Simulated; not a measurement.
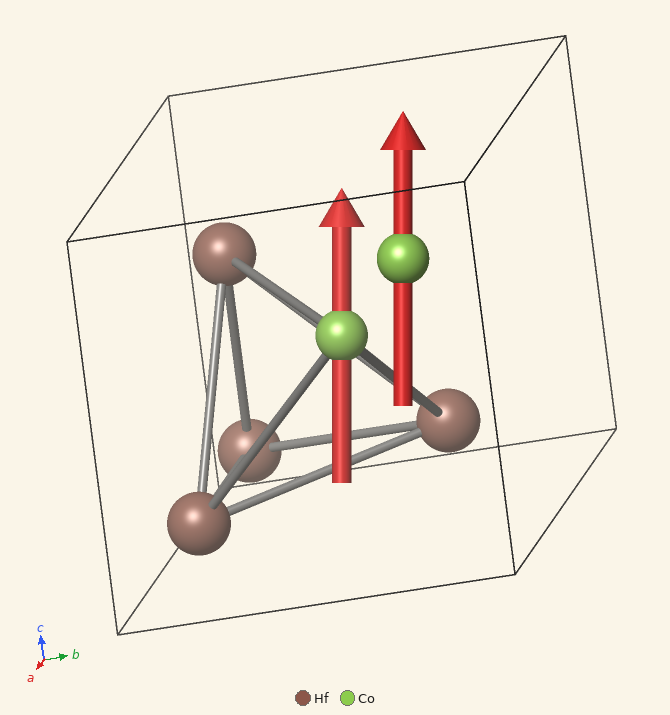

This ball-and-stick model is shown slightly off an axis. The frame is the simulation cell; atoms at its boundary are shown with their periodic copies. Arrows are the site magnetic moments above 0.25 μB; longer means larger, and red and blue are up and down (without spin-orbit coupling the axis itself is arbitrary).

This is the state reached for Hf2Co. Results below were computed with DFT PBE, scalar-relativistic, plane waves, PAW; the settings were 420 eV cutoff, k-points on an 8×8×8 grid, Gaussian smearing of 0.1 eV, collinear spins.

**What order do the moments form, and how large are they?**

Ferromagnetic (within this cell). Site moments: 2 Co +1.7 μB. The net spin moment of the whole cell is 2.6 μB, including what lies between the atoms and on sites without an arrow.

Source of the structure: a structure as deposited in the Crystallography Open Database, with elements exchanged, so it need not be a known form of the compound. Atoms and cell were optimised with DFT PBE, scalar-relativistic, plane waves, PAW.

Run time: the PBE cell relaxation behind this (6 atoms in its input) needed 3.7 min on one thread of Intel Xeon at 2.7 GHz, with a peak memory of 0.8 GiB. Launch command: `dft run input.yaml --threads 1 --pin off --max-ram 2560MiB --backend cpu --events-out ev --progress --plain --runs-dir out`. The host was shared, and the program was a development build.
